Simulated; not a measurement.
Input file:

```
crystal:
  lattice:
    - [0.0, 3.3366435387, 3.3366435387]
    - [3.3366435387, 0.0, 3.3366435387]
    - [3.3366435387, 3.3366435387, 0.0]
  atoms:
    - { symbol: Sb, position: [0.0, 0.0, 0.0] }
    - { symbol: Li, position: [0.25, 0.25, 0.25] }
    - { symbol: Li, position: [0.75, 0.75, 0.75] }
    - { symbol: Li, position: [0.5, 0.5, 0.5] }
hamiltonian:
  xc: pbesol
  pseudopotentials: { kind: paw }
kpoints:
  mp_grid: { grid: [7, 7, 7] }
scf:
  occupations: { method: fermi_dirac, width: 0.05 }
output:
  forces: true
  stress: true
  eigenvalues: true
  write_density: true
  write_potential: true
  elf: true
  volumetric_format: npy
```

Launched as:

```sh
dft run input.yaml --threads 2 --pin off --max-ram 5632MiB --backend cpu --events-out ev --progress --plain --runs-dir out
```

Below, planes, directions and counts refer to the conventional cell (a = 6.67 Å, b = 6.67 Å, c = 6.67 Å, α = 90.00°, β = 90.00°, γ = 90.00°).

Space group Fm-3m; a structure from a database of computed crystals, not necessarily the ambient phase; computed pressure about −2 GPa in this cell.

Computed with Kohn-Sham DFT of a periodic cell, PBEsol, built-in PAW.

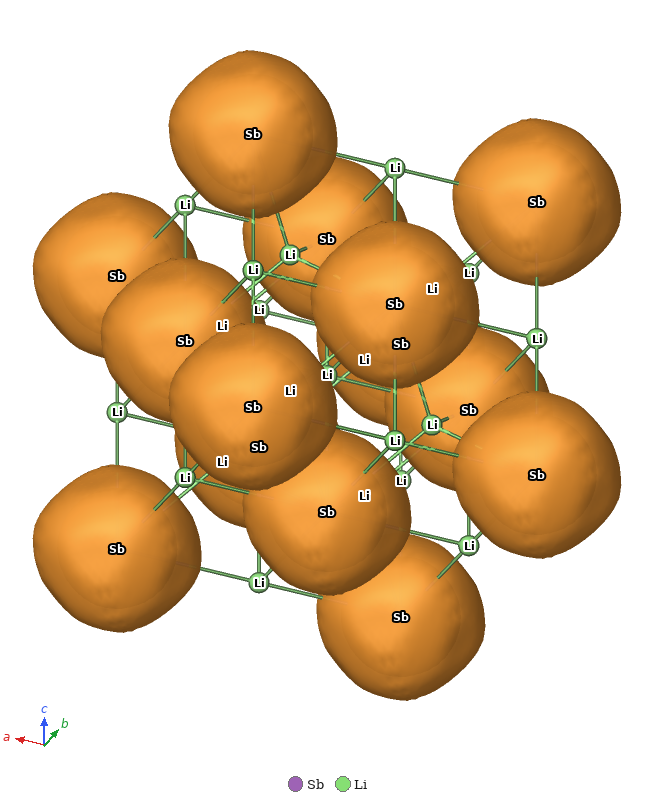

Li3Sb. Isosurface of the ELF at 0.6 (orange), seen at an oblique angle. Only the valence region is drawn (cores and ρ < 0.01 e/Å³ removed). Sticks mark near contacts.

In a PAW calculation such maps are meaningful between the atoms, not at the nuclei.

Question: What do the ELF domains correspond to?

Answer: At this value the surface marks out four regions wrapped around Sb (the valence shell of each), counted in one cell of 16 atoms. Any copies at cell faces, edges or corners count once. Profiles from the grid: Li–Sb (2.89 Å): the ELF peaks at about 0.70 in the valence shell of Sb, 1.5 Å from its nucleus, and is about 0.70 at the midpoint. Li–Sb (3.34 Å): the ELF peaks at about 0.70 in the valence shell of Sb, 1.5 Å from its nucleus, and is about 0.70 at the midpoint.

Time and hardware: the PBEsol single point behind this (4 atoms in its input) took 2.3 s on 2 threads of Arm Neoverse N1, with a peak memory of 0.33 GiB. The host was shared with other jobs. The program was a development build.
